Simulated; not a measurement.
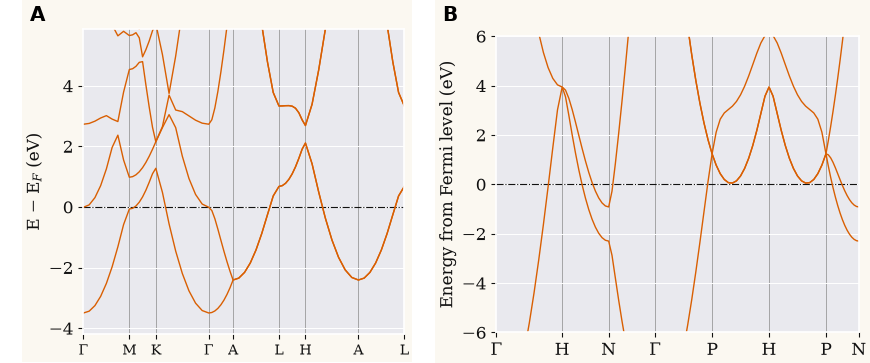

Two computed band structures (energies from the Fermi level, put mid-gap where there is a gap).

Match each plot to its system.
1. Mg, space group Im-3m, 1 atom in the cell; PBEsol, the program
2. Li, space group P6_3/mmc, 2 atoms in the cell; PBEsol, the program

Answer. A is 2 (Li: metal, path Γ–M–K–Γ–A–L–H–A–L); B is 1 (Mg: metal, path Γ–H–N–Γ–P–H–P–N).

Time and hardware: of two timed runs behind this, the shorter needed 3.2 s of wall time and the longer 5.2 s, on one thread of Intel Xeon Platinum 8488C (Sapphire Rapids). The hosts were shared, and the program was a development build.
